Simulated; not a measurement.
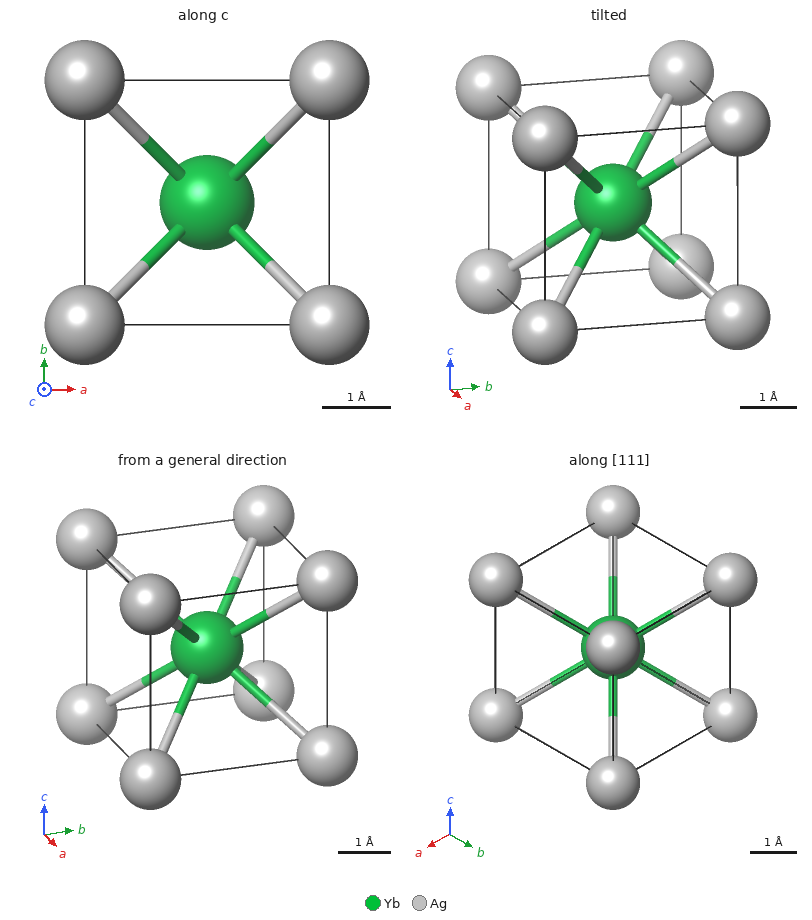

The figure gives a ball-and-stick picture of the atoms, viewed along the c axis, slightly off an axis, from a general direction and along [111]. The conventional unit cell is drawn as a box.

Question: Work out the formula from the picture.

Answer: YbAg. The cell holds 1 Yb, 1 Ag, counting shared atoms by their share.

Question: Lattice type?

Answer: Primitive cubic.

Question: Give the coordination environment of Yb.

Answer: Eight Ag in a cubic arrangement at about 3.2 Å.

Origin of the cell: a structure listed in the Materials Project. Earlier steps of the study may have refined or changed the cell and positions. It was run through an electronic-structure code as a DFT input.

At this level of theory the cell isn't at rest (stretched, at -6 GPa), so its distances can differ from those at equilibrium, the more so the softer the solid.

The run behind this (2 atoms in its input) needed 20 s (wall time) on one thread of Arm Neoverse V1. The host was shared, and the program was a development build.
